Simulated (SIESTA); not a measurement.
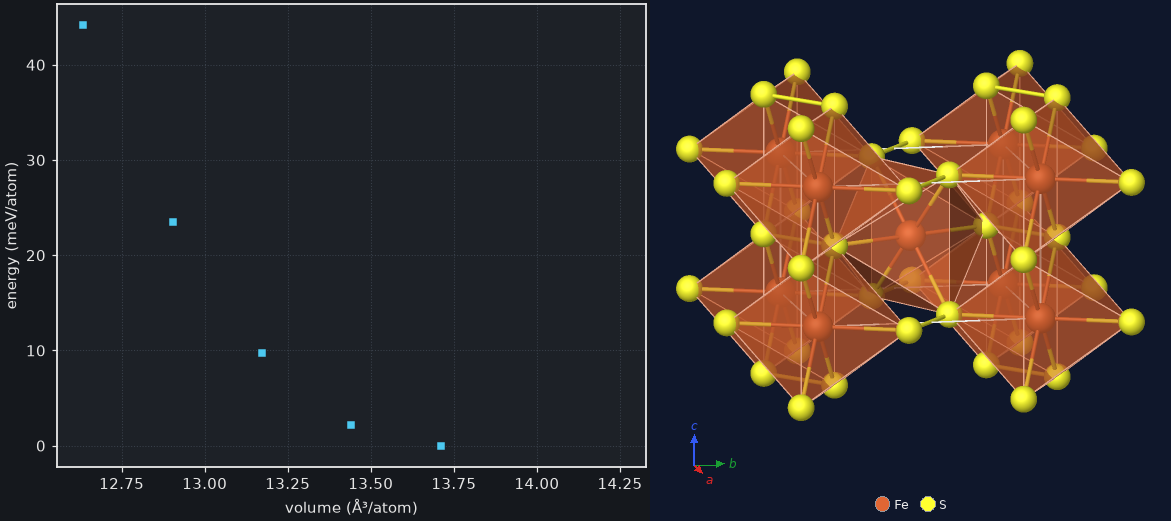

The figure shows the energy against volume for FeS₂, space group Pnnm (No. 58). The conventional cell is drawn beside the plot.

Cell as given: a = 4.440 Å, b = 5.390 Å, c = 3.370 Å, α = 90.00°, β = 90.00°, γ = 90.00°; 6 atoms.

Method: DFT in numerical atomic orbitals with pseudopotentials, collinear spins; energies at scaled volumes of the given cell, shape and fractions fixed, counted from the fit's minimum, third-order Birch-Murnaghan fit (SIESTA 5.4.2). Level: PBE, collinear spin.

k mesh 4×4×6; occupations Fermi–Dirac; smearing width 0.05 eV; potentials PseudoDojo 0.4 standard, converted to PSML, two zetas on semicore shells; program settings basis TZP, mesh cutoff 800 Ry.

The points at volume 13.98 Å³/atom and 14.25 Å³/atom are left out of the plot. What values does the calculation give there?

```csv
volume (Å³/atom),energy (meV/atom)
13.98,2.88
14.25,10.13
```

Caveats: short basis over semicore shells; the atomic fractions, and in a volume scan the shape, are frozen while scaling, which makes layered, chain and framework solids too stiff.

Run time: the PBE equation of state behind this (6 atoms in its input) took 32 min on one thread of Intel Xeon Platinum 8259CL (Skylake/Cascade Lake). The host was shared, so the time is rough.
